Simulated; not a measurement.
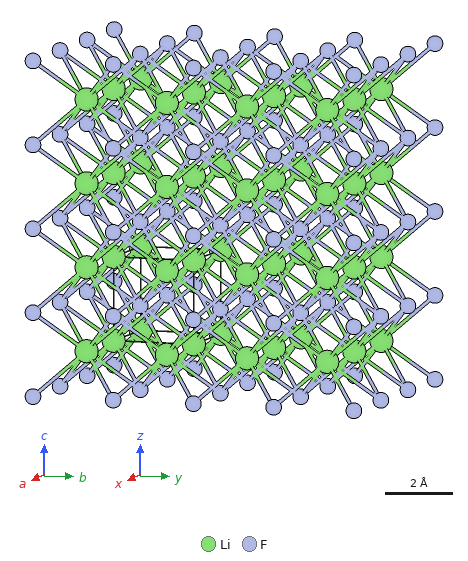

Crystalline LiF (Pm-3m): the cell is strained equally along x and y and separately along z, with the atoms kept at their fractional coordinates. x, y and z are the Cartesian axes of the input. The picture shows the reference cell. A ball-and-stick model of the cell of the calculation, repeated 2 × 3 × 3 with one cell outlined, seen slightly off an axis.

Theory: DFT PBE, scalar-relativistic, plane waves, PAW. Settings: plane-wave cutoff 420 eV; k-point mesh 10 × 10 × 10; occupations gaussian; smearing width 0.05 eV; no spin polarisation. Energies (free energies at the smearing named) are counted from the cell as listed in its source, which wasn't relaxed.

Input file:
```yaml
crystal:
  lattice:
    - [2.559533, 0.0, 0.0]
    - [0.0, 2.559533, 0.0]
    - [0.0, 0.0, 2.559533]
  atoms:
    - { symbol: Li, position: [0.0, 0.0, 0.0] }
    - { symbol: F, position: [0.5, 0.5, 0.5] }
basis:
  ecutwfc: 420
kpoints:
  mp_grid: { grid: [10, 10, 10] }
hamiltonian:
  xc: pbe
scf:
  occupations: { method: gaussian, width: 0.05 }
output:
  forces: true
  stress: true
  eigenvalues: true
```

Launched with:
```bash
dft run input.yaml --threads 1 --pin off --max-ram 1228MiB --backend cpu --events-out ev --progress --plain --runs-dir out
```

Q: Give the energy at each point on a grid with rows −0.080, −0.040, 0.000, 0.040, 0.080 and columns −0.080, −0.040, 0.000, 0.040, 0.080 (strain along x and y; strain along z).

A: Rows: strain along x and y; columns: strain along z; values in meV/atom.

|  | −0.080 | −0.040 | 0.000 | 0.040 | 0.080 |
| --- | --- | --- | --- | --- | --- |
| −0.080 | 134.8 | 100.6 | 95.2 | 113.0 | 149.4 |
| −0.040 | 65.6 | 29.6 | 21.5 | 35.7 | 67.8 |
| 0.000 | 50.7 | 11.7 | 0.0 | 9.9 | 37.0 |
| 0.040 | 76.2 | 33.4 | 17.3 | 22.2 | 44.1 |
| 0.080 | 131.8 | 84.3 | 63.4 | 63.1 | 79.3 |

In pairs of (strain along x and y; strain along z): the lowest computed point lies at (0.000, 0.000) (0.0 meV/atom), the highest at (−0.080, 0.080) (149.4 meV/atom). The valley is tilted: raising the in-plane strain is eased by raising the strain along z. Over the ranges scanned the energy rises more along the first axis, the in-plane strain. The pressure runs from −9.6 GPa at (0.080, 0.080) to 28.9 GPa at (−0.080, −0.080).

As a map, interpolated between the computed points (dots):

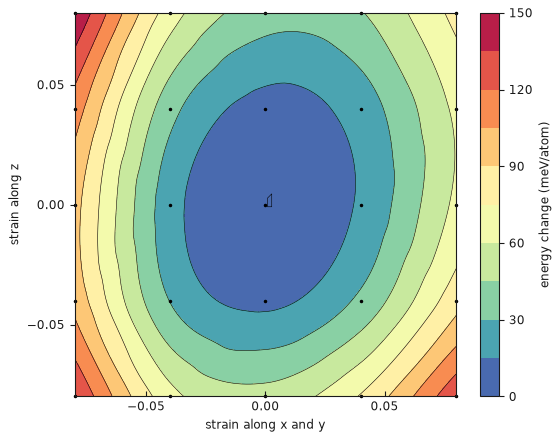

Timing: 25 of the runs behind this (PBE single point; inputs of 2 atoms) took 0.48 to 1.8 s of wall time each (median 0.98 s), on one thread (processor not recorded). The program was a development build.
